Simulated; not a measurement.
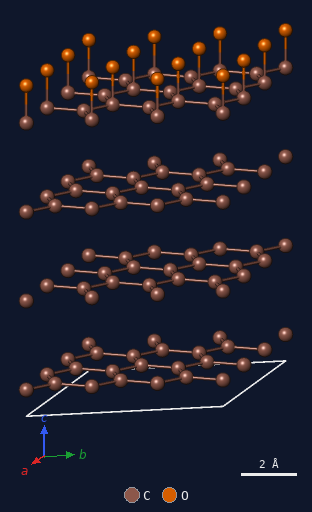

This is the input geometry for a constrained relaxation of a slab of composition C₈O (cut from the P6_3/mmc phase). A ball-and-stick model of the 3 × 3 repeat of the cell, outlined in the plane, without the vacuum, seen slightly off an axis.

Case: O over the place (0/4, 0/4) of the surface cell, its height relaxed. The slab is the (0 0 1) face of C with O on it. 8 atoms are held fixed.

Computed with an electronic-structure code, DFT PBE+D3(BJ), scalar-relativistic, plane waves, PAW.

Input
```yaml
crystal:
  lattice:
    - [2.464979667, 0.0, 0.0]
    - [-1.2324898335, 2.1347350114, 0.0]
    - [0.0, 0.0, 29.1076495408]
  atoms:
    - { symbol: C, position: [0.0, 0.0, 0.2920194646] }
    - { symbol: C, position: [0.6666666667, 0.3333333333, 0.2920194566] }
    - { symbol: C, position: [0.0, 0.0, 0.4077696707] }
    - { symbol: C, position: [0.3333333333, 0.6666666667, 0.4077696627] }
    - { symbol: C, position: [0.0, 0.0, 0.5235198769] }
    - { symbol: C, position: [0.6666666667, 0.3333333333, 0.5235198689] }
    - { symbol: C, position: [0.0, 0.0, 0.6392700831] }
    - { symbol: C, position: [0.3333333333, 0.6666666667, 0.6392700751] }
    - { symbol: O, position: [0.0, 0.0, 0.6880545099] }
basis:
  ecutwfc: 420
kpoints:
  mp_grid: { grid: [12, 12, 1] }
hamiltonian:
  xc: pbe
  dispersion: d3bj
scf:
  occupations: { method: gaussian, width: 0.1 }
output:
  forces: true
  eigenvalues: true
  write_density: true
  write_potential: true
  elf: true
  volumetric_format: npy
relax:
  adjacent_minimum: "off"
  f_tol: 0.02
  max_steps: 25
  constraints: [{ sites: [0, 1, 2, 3, 4, 5, 6, 7] }, { site: 8, fix: xy }]
efield:
  axis: 3
  dipole_correction: true
  ramp_width: 0.04
```

Run as
```bash
dft run input.yaml --threads 2 --pin off --max-ram 5120MiB --backend cpu --events-out ev --progress --plain --runs-dir out
```

Question: Where does the constrained relaxation end?

Answer: Over 3 accepted moves (4 points after the start) the energy falls by 86.2 meV per cell of the calculation. Largest force component left free by the constraints: 2.3 eV/Å at the start, 0.015 eV/Å at the end. 1 step only repeated the SCF at the same geometry. O9 moves most: 0.082 Å along the normal (+c). C stays in place. The lattice vectors keep their values. Among the contacts that change: C7–O9 1.420 → 1.502 Å. Cost: 37 s on 2 threads of Arm Neoverse V1, on a shared host, peak memory 0.39 GiB.

After the run, drawn alike:

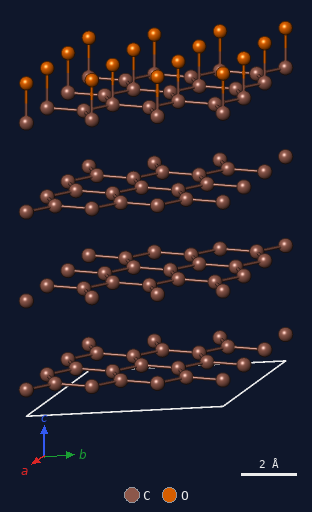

Limits of the set-up: the periodic images lie only 2.5 Å apart, so the values are limited by the cell's size.
